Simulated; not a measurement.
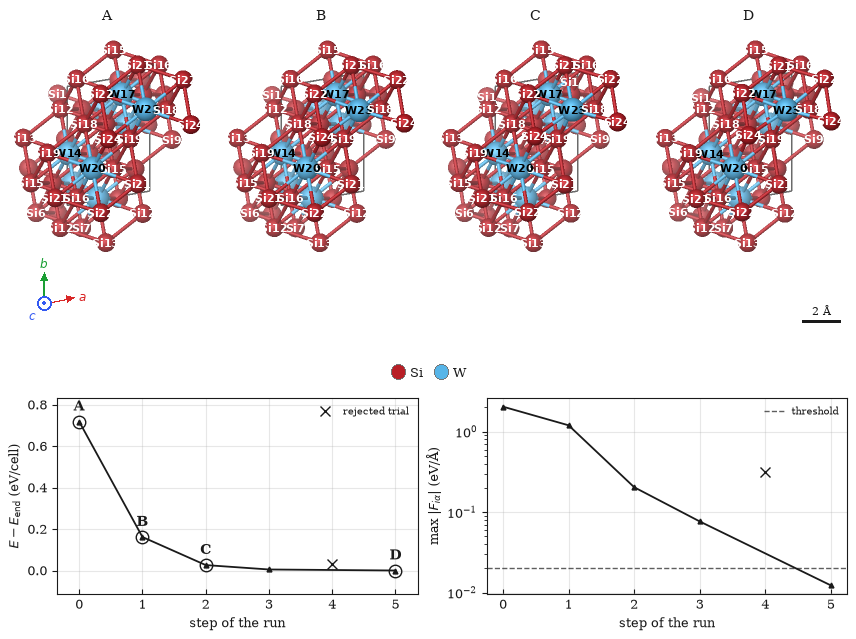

Frames of a relaxation of a slab of composition Si2W (cut from the I4/mmm phase), marked on the history of the run. The picture is a ball-and-stick view of the cell of the calculation, outlined in the plane, without the vacuum (origin shifted), seen along the c axis.

Case: (2 1 1) slab, atoms relaxed. The slab is the (2 1 1) face of Si2W.

Method: DFT r2SCAN, scalar-relativistic, plane waves, PAW.

Input
```yaml
crystal:
  lattice:
    - [4.5148876166, 0.0, 0.0]
    - [1.0887547005, 6.3105966565, 0.0]
    - [0.0, 0.0, 25.8327722917]
  atoms:
    - { symbol: Si, position: [0.0992540973, 0.6139660417, 0.2903288859] }
    - { symbol: W, position: [0.6458514522, 0.4196506224, 0.3086356172] }
    - { symbol: Si, position: [0.192448807, 0.225335203, 0.3269423484] }
    - { symbol: Si, position: [0.7451055495, 0.0336166641, 0.3450044239] }
    - { symbol: W, position: [0.2917029043, 0.8393012447, 0.3633111551] }
    - { symbol: Si, position: [0.8383002592, 0.6449858254, 0.3816178864] }
    - { symbol: Si, position: [0.3909570017, 0.4532672864, 0.3996799618] }
    - { symbol: W, position: [0.9375543565, 0.2589518671, 0.4179866931] }
    - { symbol: Si, position: [0.4841517114, 0.0646364477, 0.4362934243] }
    - { symbol: Si, position: [0.0368084538, 0.8729179088, 0.4543554998] }
    - { symbol: W, position: [0.5834058087, 0.6786024894, 0.472662231] }
    - { symbol: Si, position: [0.1300031635, 0.4842870701, 0.4909689623] }
    - { symbol: Si, position: [0.682659906, 0.2925685311, 0.5090310377] }
    - { symbol: W, position: [0.2292572609, 0.0982531118, 0.527337769] }
    - { symbol: Si, position: [0.7758546157, 0.9039376924, 0.5456445002] }
    - { symbol: Si, position: [0.3285113582, 0.7122191535, 0.5637065757] }
    - { symbol: W, position: [0.875108713, 0.5179037342, 0.5820133069] }
    - { symbol: Si, position: [0.4217060679, 0.3235883148, 0.6003200382] }
    - { symbol: Si, position: [0.9743628104, 0.1318697759, 0.6183821136] }
    - { symbol: W, position: [0.5209601652, 0.9375543565, 0.6366888449] }
    - { symbol: Si, position: [0.06755752, 0.7432389372, 0.6549955761] }
    - { symbol: Si, position: [0.6202142625, 0.5515203982, 0.6730576516] }
    - { symbol: W, position: [0.1668116174, 0.3572049789, 0.6913643828] }
    - { symbol: Si, position: [0.7134089722, 0.1628895595, 0.7096711141] }
basis:
  ecutwfc: 500
kpoints:
  mp_grid: { grid: [8, 6, 1] }
hamiltonian:
  xc: r2scan
scf:
  occupations: { method: gaussian, width: 0.1 }
output:
  forces: true
  eigenvalues: true
  write_density: true
  write_potential: true
  elf: true
  volumetric_format: npy
relax:
  adjacent_minimum: "off"
  f_tol: 0.02
  max_steps: 60
efield:
  axis: 3
  dipole_correction: true
  ramp_width: 0.04
```

Command:
```bash
dft run input.yaml --threads 4 --pin off --max-ram 10240MiB --backend cpu --events-out ev --progress --plain --runs-dir out
```

What happens along the run?

Answer. The energy falls by 0.718 eV per cell of the calculation in 4 accepted moves (5 points after the start). Largest force component: 2 eV/Å at the start, 0.012 eV/Å at the end. The line search rejected the trial step at point 4 of the run, counted from 0. The largest moves relative to the layer's centre, 0.22 Å, are those of Si1 and Si24. Si24 goes at 72° to the normal (−c side). By element the largest moves are Si 0.22 Å, W 0.16 Å. The cell doesn't change. Near-neighbour distances that change, for instance: Si19–W23 2.611 → 2.448 Å, Si1–Si3 2.629 → 2.465 Å, W17–W23 3.211 → 3.106 Å, Si18–W23 2.611 → 2.522 Å. Among the angles between lasting bonds that change: W2–Si1–W2 119.6° → 126.0°, Si3–Si1–Si6 75.3° → 80.0°, W2–Si1–Si3 59.8° → 64.3°. From step 0 to 1: W atoms move most (0.19 Å), energy −0.557 eV per cell of the calculation. From step 1 to 2: Si atoms move most (0.09 Å), energy −0.135 eV per cell of the calculation. From step 2 to 5: Si atoms move most (0.06 Å), energy −26.2 meV per cell of the calculation.

Cost: the r2SCAN relaxation behind this (24 atoms in its input) took 14 min (wall time) on 4 threads of AMD EPYC 7R43 (Zen 3), with a peak memory of 5.1 GiB. The host was shared, so the time is rough. The program was a development build.
